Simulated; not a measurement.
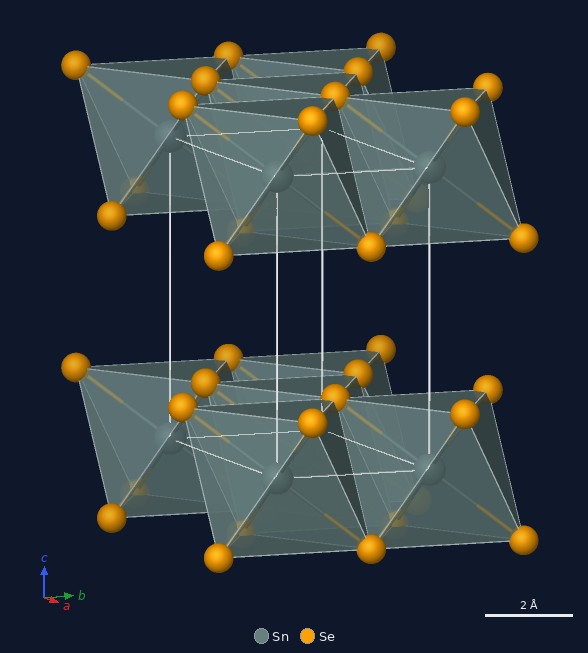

Structure drawing (polyhedral), viewed slightly off an axis. The lines enclose the conventional unit cell; boundary atoms appear with their images. A few atoms beyond the faces are included.

Lattice: a = 6.74 Å, b = 3.79 Å, c = 7.07 Å, α = 90.00°, β = 90.00°, γ = 90.00°.

The composition is SnSe₂.

> Give the crystal system and centring.

Base-centred monoclinic.

> Which of the 230 space groups is it?

C2/m (No. 12), with Sn on 2a and Se on 4i.

> Describe the environment of the Se atoms.

Three Sn in a trigonal pyramidal arrangement at about 2.7 Å.

> How many neighbours does Sn have, and of what kind?

Each Sn has six Se in an octahedral arrangement at about 2.7 Å.

> How do the bonded atoms link up through the crystal?

The contacts within bonding distance build SnSe2 layers parallel to (001).

> State the type of polyhedra and their mode of sharing.

The polyhedra are SnSe6 octahedra; they share edges.

The structure was taken from a structure listed in the Materials Project. Later steps of the study changed the cell or its atoms. It was run through an electronic-structure code as a DFT input.

Cost: the run behind this (3 atoms in its input, 2 SCF iterations) needed 36 s on one thread of Intel Xeon Platinum 8488C (Sapphire Rapids), with a peak memory of 0.79 GiB. The host was shared, so the time is rough. The program was a development build.
